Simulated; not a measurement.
## Geometry relaxation, with input and output: CdTe

System: CdTe (4 atoms in the cell).
Method: DFT PBE, scalar-relativistic, plane waves, PAW, no spin polarisation.

The structure derives from a Materials Project entry. It belongs to a series of runs on one base structure; here: volume × 0.91, shape and atoms relaxed. Figures and captions count atoms from 1; the log counts them from 0 in places.

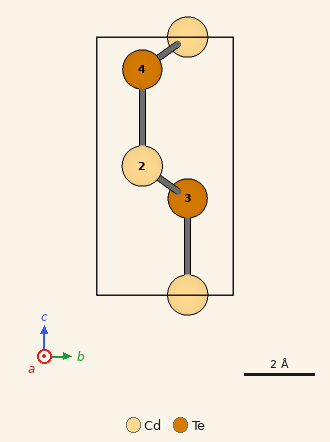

The structure as given in the input (ball-and-stick view of the cell of the calculation, along the a axis; atoms are numbered from 1 in the order of the input).

## Results in brief

- outcome: converged
- space group (tolerance 0.01 Å): P6₃mc (186)
- electrons treated: 72
- free energy: −30470.5124 eV
- Fermi energy: 8.366 eV
- gap on the k-point mesh: 0.90 eV
- pressure: 4.08 GPa
- final volume: 132.10 Å³
- largest force (length of the vector) at the end: 0.006 eV/Å
- final cell: a = 4.527 Å, b = 4.527 Å, c = 7.442 Å, α = 90.00°, β = 90.00°, γ = 120.00°
- hardware: 1 thread of AMD EPYC (Zen 2), 12 GiB of memory available, shared host
- wall time: 48 s
- peak memory: 0.49 GiB

## Input
```yaml
crystal:
  lattice:
    - [4.530847432, 0.0, 0.0]
    - [-2.265423716, 3.9238289768, 0.0]
    - [0.0, 0.0, 7.4306572305]
  atoms:
    - { symbol: Cd, position: [0.3333333333, 0.6666666667, 0.0002456702] }
    - { symbol: Cd, position: [0.6666666667, 0.3333333333, 0.5002456702] }
    - { symbol: Te, position: [0.3333333333, 0.6666666667, 0.3747543298] }
    - { symbol: Te, position: [0.6666666667, 0.3333333333, 0.8747543298] }
basis:
  ecutwfc: 420
kpoints:
  mp_grid: { grid: [9, 9, 4] }
hamiltonian:
  xc: pbe
scf:
  occupations: { method: gaussian, width: 0.02 }
output:
  forces: true
  stress: true
  eigenvalues: true
  write_density: true
  write_potential: true
  elf: true
  volumetric_format: npy
relax:
  adjacent_minimum: "off"
  f_tol: 0.01
  max_steps: 30
  cell: { stress_tol: 0.1, fix: [volume] }
```

Run as:
```bash
dft run input.yaml --threads 1 --pin off --max-ram 2560MiB --backend cpu --events-out ev --progress --plain --runs-dir out
```

## The program's output
```
Engine: dft, x86_64-unknown-linux-gnu
Pseudopotentials: kind: paw
Pseudopotential: Cd, paw, valence charge 20, recommended cutoff 420 eV (normal), Cd.paw
Pseudopotential: Te, paw, valence charge 16, recommended cutoff 420 eV (normal), Te.paw
Functional definition: PBE
  parameter kappa = 0.804
  parameter beta = 0.06672455060314922
  exchange = pbe_x(kappa = kappa, mu = beta*pi^2/3)
  correlation = pbe_c(beta = beta)
Crystal: 4 atoms, lattice volume = 132.104 Å³
Basis set: ecut = 420 eV, 2575 PW (Γ), exchange–correlation on 64×64×100 points (8 copies of the dense FFT grid, shifted against one another)
Bands: 44, of which v1, the nominal top of the filled ones, is band 36 counted from 1 (35 counted from 0)
Symmetry: 12 space group operations
Space group: P63mc (ITA 186), of the structure as read, at distance tolerance 5.1e-5 Å
k-points: 36 of 324 (time reversal used)
Non-local potential: Cd, projectors of the file, l = 0: 3, l = 1: 2, l = 2: 2, l = 3: 1
Non-local potential: Te, projectors of the file, l = 0: 2, l = 1: 2, l = 2: 2, l = 3: 2
PAW form: soft (Blöchl's): semilocal exchange-correlation on the pseudo side does not see the compensation charge
PAW one-centre angular grid: Cd, 590 points (default); XC on 64 Gauss nodes
PAW one-centre angular grid: Te, 590 points (default); XC on 64 Gauss nodes
Initial density: superposition of atomic densities (neutral atoms: chi_scale 0, normalization atom), corrected by the library's trained network
Initial wavefunctions: pseudopotential atomic-orbital guess
Functional: x = pbe(κ = 0.804, μ = 0.2195149727645171), c = pbe(β = 0.06672455060314922)
SCF iter   1: F=—  HF=-30470.513050 eV  |F-HF|=—  |Δ(HF+E_count)|=         —  Δρ=1.36e-3  dr2=5.65e-3  ethr=1.77e-3  ⟨swp⟩=7.6  Hψ=6513  notcnv=0
preconditioner: auto → Resta (q_TF=auto, 2.466 Å⁻¹)  ε∞=3.8  [insulator: Δε(μ)=0.890 eV  Ē_g=11.540 eV  σ=0.020 eV  W_gap=1.00  n_scr=34 (ndim 8)  ℏωp=19.4 eV  f_vac=0.179  D(μ)=0.00/eV (n_scr^D=0)  ε∞_Penn≈3.8]
SCF iter   2: F=—  HF=-30470.512473 eV  |F-HF|=—  |Δ(HF+E_count)|=   5.77e-4  Δρ=8.08e-4  dr2=1.91e-3  ethr=7.84e-6  ⟨swp⟩=2.2  Hψ=2717  notcnv=0  defer=97
SCF iter   3: F=—  HF=-30470.512292 eV  |F-HF|=—  |Δ(HF+E_count)|=   1.81e-4  Δρ=4.24e-4  dr2=1.68e-4  ethr=2.65e-6  ⟨swp⟩=2.0  Hψ=2326  notcnv=0  defer=97
SCF iter   4: F=—  HF=-30470.512280 eV  |F-HF|=—  |Δ(HF+E_count)|=   1.19e-5  Δρ=1.27e-4  dr2=3.18e-5  ethr=2.34e-7  ⟨swp⟩=2.0  Hψ=2612  notcnv=0  defer=97
SCF iter   5: F=—  HF=-30470.512314 eV  |F-HF|=—  |Δ(HF+E_count)|=   3.38e-5  Δρ=4.69e-5  dr2=5.39e-6  ethr=4.42e-8  ⟨swp⟩=2.2  Hψ=2204  notcnv=0  defer=97
SCF iter   6: F=—  HF=-30470.512321 eV  |F-HF|=—  |Δ(HF+E_count)|=   6.81e-6  Δρ=1.24e-5  dr2=3.33e-7  ethr=7.48e-9  ⟨swp⟩=2.0  Hψ=2135  notcnv=0  defer=97
SCF iter   7: F=-30470.512321 eV  HF=-30470.512321 eV  |F-HF|=4.24e-8  |Δ(HF+E_count)|=   6.60e-7  Δρ=5.72e-6  dr2=5.00e-8  ethr=1.39e-10  ⟨swp⟩=14.8  Hψ=11546  notcnv=0
SCF 1 converged in 7 iterations: F = -30470.512321 eV  dr2 = 5.00e-8
  greatest PAW one-centre occupation: 1.000 electrons in one spin orbital (limit 2), on the Cd atom at site 1 (counted from 0), in its partial waves of l = 0
relax step   1: F+E_penalty+E_count = -30470.51232125 eV  Δ(F+E_penalty+E_count) = +0.000e0 eV  max|allowed force component| = 1.399e-2 eV/Å  Δτ_max = 0.0000 Å  P = +4.088 GPa  Ω = 132.104 Å³  fix = [volume]  reactions: volume +4.088 GPa  (7 SCF iters, dr2 threshold 1.00e-7 eV, accepted)
Basis set: ecut = 420 eV, 2563 PW (Γ), exchange–correlation on 64×64×100 points (8 copies of the dense FFT grid, shifted against one another)
Initial density: handed on by an earlier stage of this run
Initial wavefunctions: those handed on with the density
iter 1 solved again at ethr=6.60e-8 eV; its pass at ethr=3.10e-3 eV (dr2=4.75e-5 eV) is discarded
SCF iter   1: F=—  HF=-30470.512442 eV  |F-HF|=—  |Δ(HF+E_count)|=         —  Δρ=2.19e-4  dr2=4.08e-5  ethr=6.60e-8  ⟨swp⟩=3.0  Hψ=8032  notcnv=0
preconditioner: auto → Resta (q_TF=auto, 2.466 Å⁻¹)  ε∞=3.8  [insulator: Δε(μ)=0.901 eV  Ē_g=11.526 eV  σ=0.020 eV  W_gap=1.00  n_scr=34 (ndim 8)  ℏωp=19.4 eV  f_vac=0.174  D(μ)=0.00/eV (n_scr^D=0)  ε∞_Penn≈3.8]
SCF iter   2: F=—  HF=-30470.512441 eV  |F-HF|=—  |Δ(HF+E_count)|=   8.39e-7  Δρ=1.12e-4  dr2=1.12e-5  ethr=5.67e-8  ⟨swp⟩=2.0  Hψ=2591  notcnv=0
SCF iter   3: F=—  HF=-30470.512450 eV  |F-HF|=—  |Δ(HF+E_count)|=   9.14e-6  Δρ=1.96e-5  dr2=7.72e-7  ethr=1.55e-8  ⟨swp⟩=2.1  Hψ=2212  notcnv=0
SCF iter   4: F=—  HF=-30470.512450 eV  |F-HF|=—  |Δ(HF+E_count)|=   9.65e-8  Δρ=5.35e-6  dr2=4.38e-8  ethr=1.07e-9  ⟨swp⟩=2.0  Hψ=2232  notcnv=0
SCF iter   5: F=-30470.512450 eV  HF=-30470.512450 eV  |F-HF|=5.73e-9  |Δ(HF+E_count)|=   2.70e-8  Δρ=1.87e-6  dr2=4.80e-9  ethr=1.70e-11  ⟨swp⟩=8.3  Hψ=8932  notcnv=0
SCF 2 converged in 5 iterations: F = -30470.512450 eV  dr2 = 4.80e-9
relax step   2: F+E_penalty+E_count = -30470.51245013 eV  Δ(F+E_penalty+E_count) = -1.289e-4 eV  max|allowed force component| = 6.224e-3 eV/Å  Δτ_max = 0.0040 Å  P = +4.084 GPa  Ω = 132.104 Å³  energy of the carried Pulay correction = -5.287e-18 eV  fix = [volume]  reactions: volume +4.084 GPa  (5 SCF iters, dr2 threshold 1.22e-8 eV, accepted)
Initial wavefunctions: pseudopotential atomic-orbital guess (no wavefunctions were taken with the density)
iter 1 solved again at ethr=2.96e-7 eV; its pass at ethr=3.10e-3 eV (dr2=2.13e-4 eV) is discarded
SCF iter   1: F=—  HF=-30470.512269 eV  |F-HF|=—  |Δ(HF+E_count)|=         —  Δρ=5.35e-5  dr2=8.59e-8  ethr=2.96e-7  ⟨swp⟩=3.6  Hψ=10744  notcnv=0
eigensolver tolerance schedule: the retry pair's looser diagonalisation over-reported the residual by 2479.73 of it (diagonalisation noise at 0.31 of the residual, at the tolerance the schedule requests for it); recorded, not acted on — ethr = c·dr2/N_el stays at c = 1.0e-1
SCF iter   2: F=—  HF=-30470.512411 eV  |F-HF|=—  |Δ(HF+E_count)|=   1.43e-4  Δρ=2.70e-5  dr2=2.24e-8  ethr=1.19e-10  ⟨swp⟩=3.0  Hψ=3321  notcnv=0
SCF iter   3: F=—  HF=-30470.512449 eV  |F-HF|=—  |Δ(HF+E_count)|=   3.78e-5  Δρ=8.33e-7  dr2=4.75e-10  ethr=3.11e-11  ⟨swp⟩=2.0  Hψ=1969  notcnv=0
SCF iter   4: F=-30470.512449 eV  HF=-30470.512449 eV  |F-HF|=1.52e-9  |Δ(HF+E_count)|=   1.72e-8  Δρ=3.06e-7  dr2=1.56e-10  ethr=1.00e-12  ⟨swp⟩=7.7  Hψ=7811  notcnv=0
SCF 3 converged in 4 iterations: F = -30470.512449 eV  dr2 = 1.56e-10
relax step   3: F+E_penalty+E_count = -30470.51244924 eV  Δ(F+E_penalty+E_count) = +8.896e-7 eV  max|allowed force component| = 6.218e-3 eV/Å  Δτ_max = 0.0000 Å  P = +4.084 GPa  Ω = 132.104 Å³  fix = [volume]  reactions: volume +4.084 GPa  stress off target by 4.72e-2 GPa on what of the cell is left free  SCF on the basis re-selected at this cell (its energy is not comparable with the rows above)  (4 SCF iters)
```

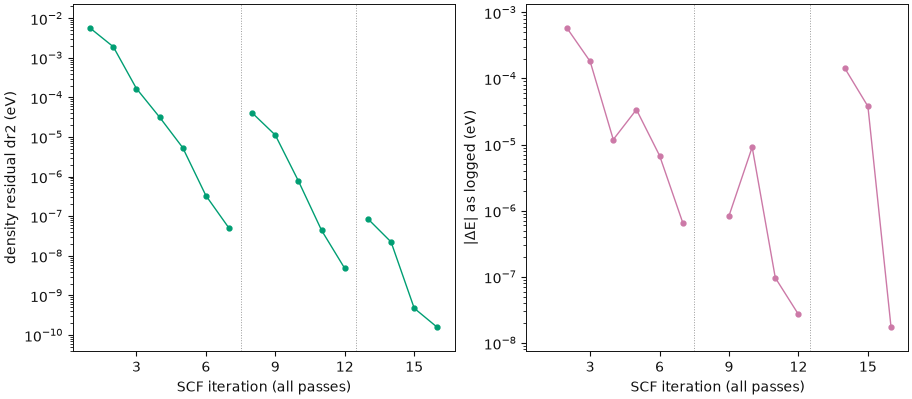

Convergence of the self-consistent field: density residual dr2 and size of the energy change against the SCF iteration. The dotted lines part the SCF passes of the relaxation: geometry steps, rejected trials and re-solves on a re-selected basis. The passes take 7, 5 and 4 iterations.

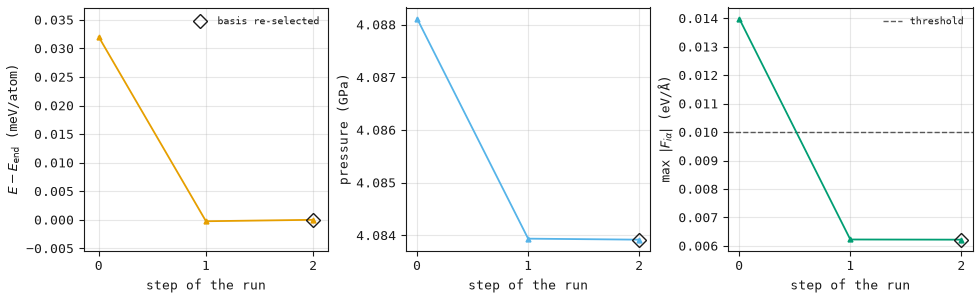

Progress of the relaxation, step by step (the first geometry is step 0 here and step 1 in the log). The energy falls by next to nothing (0.0 meV per atom) in 1 geometry step. Largest force component: 0.014 eV/Å at the start, 0.0062 eV/Å at the end. The pressure goes from 4.09 to 4.08 GPa. The atoms keep their places relative to the cell (all moves are under 0.005 Å). The space group stays P6_3mc (No. 186). A last SCF at the same geometry on a re-selected plane-wave basis shifts the energy by +0.0 meV per atom. (Atoms are counted from 1 in the order of the input.)

```
basis re-selected at this cell: Δ(F+E_penalty+E_count) = +8.896e-7 eV, ΔP = -0.000 GPa vs the last step (what re-selecting the basis moved, of the pressure what is left beyond the Pulay correction that the steps carried, after the strain that the cell walked since its last selection, with what the two solves' SCF thresholds leave and, on support functions, any second-order correction that the steps lacked; it is no measure of the basis error at this ecutwfc). This SCF's stress stands 4.72e-2 GPa from its target on what of the cell is left free (relax.cell.stress_tol is 1.00e-1 GPa) and its largest allowed force component is 6.22e-3 eV/Å (relax.f_tol is 1.00e-2 eV/Å): within both
SCF converged after 4 iterations
Free energy (F): -30470.512449 eV
Harris-Foulkes:  -30470.512449 eV  (|F-HF|=1.52e-9)
Internal energy: -30470.512449 eV  (E = F + TS)
E sigma→0 (E₀):  -30470.512449 eV
Fermi energy:    8.366085 eV
--- Per-component energies (eV) ---
  E_band       = -1554.711763
  E_kinetic    = 1372.842299
  E_local      = -10728.744927  (includes V_loc(G=0)·N_el)
  E_nonlocal   = -553.560743
  E_hartree    = 5424.206720
  E_xc         = -603.100081
  E_vxc        = -652.996431  (∫ρ·V_xc dr)
  E_paw        = -17491.556302  (= ΣΔE_a)
  E_vpaw       = -1840.665353  (= ΣTr[D̂ρ^β])
  E_aug_tail   = -0.000361  (compensation charges beyond the density's cutoff)
  E_ewald      = -7890.599054
  E_smearing   = -0.000000  (= −TS)
  E_closure    = 0.000000  (closes the sum)
  Σ components = -30470.512449   (vs F -30470.512449, Δ=0.00e0)
--- Forces (eV/Å), atoms counted from 1 ---
  atom   1  Cd     0.00000000    -0.00000000    -0.00621844
  atom   2  Cd     0.00000000     0.00000000    -0.00621844
  atom   3  Te     0.00000000    -0.00000000     0.00621739
  atom   4  Te    -0.00000000     0.00000000     0.00621739
  max |Σ_I F_I| component: 2.11e-6 eV/Å
--- Stress (GPa, compression-positive) ---
        4.060319      -0.000000      -0.000000
       -0.000000       4.060319       0.000000
       -0.000000       0.000000       4.131113
  P = ⅓ Tr σ = 4.0839 GPa (40.839 kbar)
--- Band table (eV; the first three rows and the last of 36) ---
  k-point 0: bands = ["-94.3009", "-94.3009", "-55.3641", "-55.3641", "-55.3641", "-55.3641", "-55.3641", "-55.3640", "-28.1949", "-28.1948", "-28.1918", "-28.1918", "-28.1917", "-28.1917", "-28.1833", "-28.1833", "-28.1829", "-28.1829", "-3.4610", "-3.0337", "-0.4921", "-0.4819", "-0.4819", "-0.4293", "-0.4293", "-0.2273", "-0.2273", "-0.1922", "-0.1922", "0.1644", "3.2838", "7.0746", "7.0746", "7.8228", "7.9155", "7.9155", "8.8163", "9.6084", "12.4438", "12.4438", "12.6489", "13.6632", "13.6632", "15.2948"]
  k-point 1: bands = ["-94.3009", "-94.3009", "-55.3641", "-55.3641", "-55.3641", "-55.3641", "-55.3641", "-55.3640", "-28.1949", "-28.1948", "-28.1918", "-28.1918", "-28.1917", "-28.1917", "-28.1832", "-28.1832", "-28.1829", "-28.1829", "-3.3969", "-3.0932", "-0.4756", "-0.4756", "-0.4498", "-0.4386", "-0.4386", "-0.2210", "-0.2210", "-0.1960", "-0.1960", "-0.0201", "3.8165", "6.5994", "7.1837", "7.1837", "7.7753", "7.7753", "9.7353", "9.7734", "12.4522", "12.5629", "12.5629", "13.3910", "13.3910", "14.7552"]
  k-point 2: bands = ["-94.3009", "-94.3009", "-55.3641", "-55.3641", "-55.3641", "-55.3641", "-55.3640", "-55.3640", "-28.1948", "-28.1948", "-28.1918", "-28.1918", "-28.1918", "-28.1918", "-28.1831", "-28.1831", "-28.1831", "-28.1831", "-3.2428", "-3.2428", "-0.4586", "-0.4586", "-0.4586", "-0.4586", "-0.2964", "-0.2964", "-0.2073", "-0.2073", "-0.2073", "-0.2073", "5.0649", "5.0649", "7.4643", "7.4643", "7.4643", "7.4643", "10.0202", "10.0202", "12.9111", "12.9111", "12.9111", "12.9111", "13.2427", "13.2427"]
  k-point 35: bands = ["-94.3009", "-94.3009", "-55.3642", "-55.3642", "-55.3642", "-55.3642", "-55.3640", "-55.3640", "-28.1945", "-28.1945", "-28.1918", "-28.1918", "-28.1917", "-28.1917", "-28.1829", "-28.1829", "-28.1829", "-28.1829", "-2.9295", "-2.9295", "-0.3778", "-0.3778", "-0.3723", "-0.3723", "-0.2294", "-0.2294", "-0.2244", "-0.2244", "0.3363", "0.3363", "3.4813", "3.4813", "5.2955", "5.2955", "6.6607", "6.6607", "10.8355", "10.8355", "12.9109", "12.9109", "13.6256", "13.6256", "15.4417", "15.4417"]
--- Relaxed structure (2 steps of the walk, 2 accepted, 1 SCFs on fresh bases) ---
  F+E_penalty+E_count = -30470.51244924 eV   max|allowed force component| = 6.218e-3 eV/Å   (the final SCF, on the basis selected at the relaxed cell)
  cell:  # Å, volume = 132.1042 Å³
    - [4.52729533355244, 0.0, 0.0]
    - [-2.26364766677622, 3.920752769291157, 0.0]
    - [0.0, 0.0, 7.442321934753073]
  atoms:
    - { symbol: Cd, position: [0.3333333333333333, 0.6666666666666666, 0.0007801958817852966] }
    - { symbol: Cd, position: [0.6666666666666666, 0.3333333333333333, 0.5007801958817852] }
    - { symbol: Te, position: [0.3333333333333333, 0.6666666666666666, 0.3742198041182147] }
    - { symbol: Te, position: [0.6666666666666666, 0.3333333333333333, 0.8742198041182148] }
```

## Trajectory as extended XYZ (Å, eV, eV/Å), 3 frames, from step=1 to step=3
```
4
Lattice="4.5308 0.0000 0.0000 -2.2654 3.9238 0.0000 0.0000 0.0000 7.4307" Properties=species:S:1:pos:R:3:forces:R:3 step=1 energy=-30470.51232 pressure_GPa=4.09
Cd    0.0000    2.6159    0.0018    0.0000   0.0000   0.0140
Cd    2.2654    1.3079    3.7172    0.0000   0.0000   0.0140
Te    0.0000    2.6159    2.7847    0.0000   0.0000  -0.0140
Te    2.2654    1.3079    6.5000    0.0000   0.0000  -0.0140
4
Lattice="4.5273 0.0000 0.0000 -2.2636 3.9208 0.0000 0.0000 0.0000 7.4423" Properties=species:S:1:pos:R:3:forces:R:3 step=2 energy=-30470.51245 pressure_GPa=4.08
Cd    0.0000    2.6138    0.0058    0.0000   0.0000  -0.0062
Cd    2.2636    1.3069    3.7270    0.0000   0.0000  -0.0062
Te    0.0000    2.6138    2.7851    0.0000   0.0000   0.0062
Te    2.2636    1.3069    6.5062    0.0000   0.0000   0.0062
4
Lattice="4.5273 0.0000 0.0000 -2.2636 3.9208 0.0000 0.0000 0.0000 7.4423" Properties=species:S:1:pos:R:3:forces:R:3 step=3 energy=-30470.51245 pressure_GPa=4.08
Cd    0.0000    2.6138    0.0058    0.0000   0.0000  -0.0062
Cd    2.2636    1.3069    3.7270    0.0000   0.0000  -0.0062
Te    0.0000    2.6138    2.7851    0.0000   0.0000   0.0062
Te    2.2636    1.3069    6.5062    0.0000   0.0000   0.0062
```

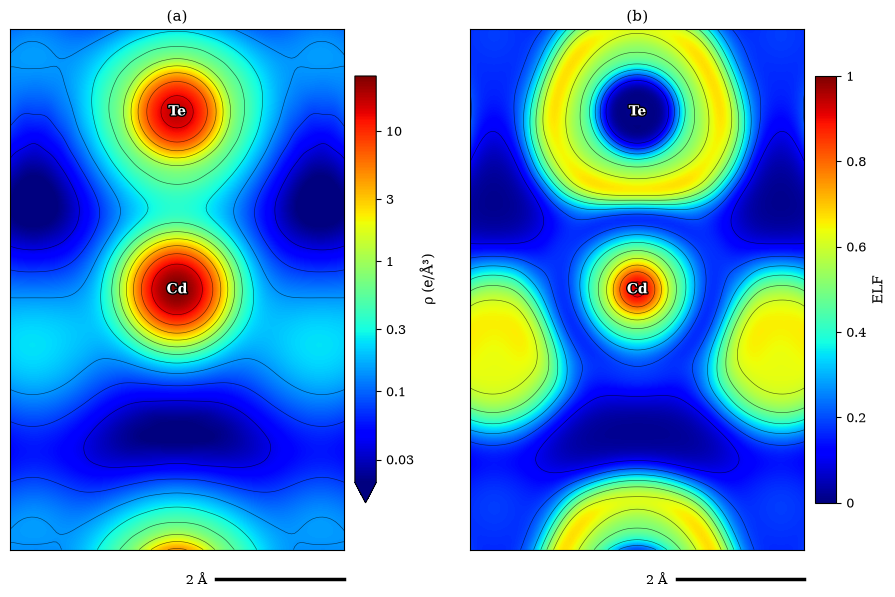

(a) valence charge density (pseudo); (b) ELF on the (010) plane of the conventional cell. Atoms in the plane: Cd and Te. Cd–Te (2.78 Å): ρ is about 0.37 e/Å³ halfway; the ELF is about 0.50 at the midpoint. Away from the nuclei the density in this plane falls to 0.02 e/Å³ at its lowest. The strong features right at Cd lie inside the PAW spheres (semicore, d or f shells) and say nothing about bonding. The plotted fields are those of the smooth pseudo-waves, so they aren't physical inside the PAW spheres.

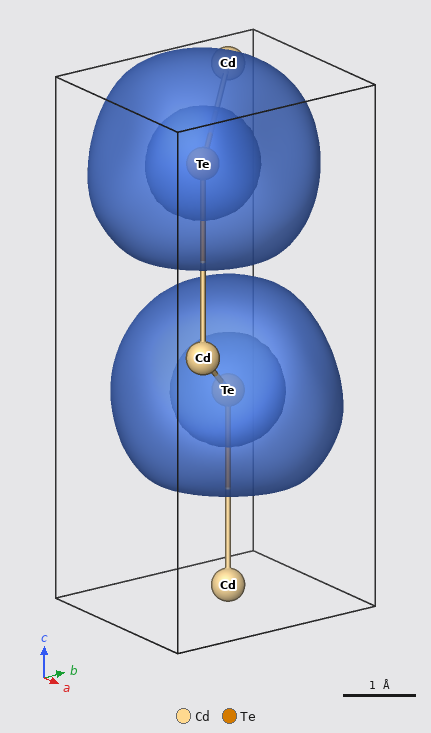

Isosurface of the electron localisation function at 0.45 (blue), seen slightly off an axis. Core shells and regions of very low density are left out. Sticks mark near contacts. The outline is the cell set on symmetry axes. Profiles from the grid: Cd–Te (2.78 Å): the ELF peaks at about 0.65 in the valence shell of Te, 1.2 Å from its nucleus, and drops to about 0.15 between the two atoms.
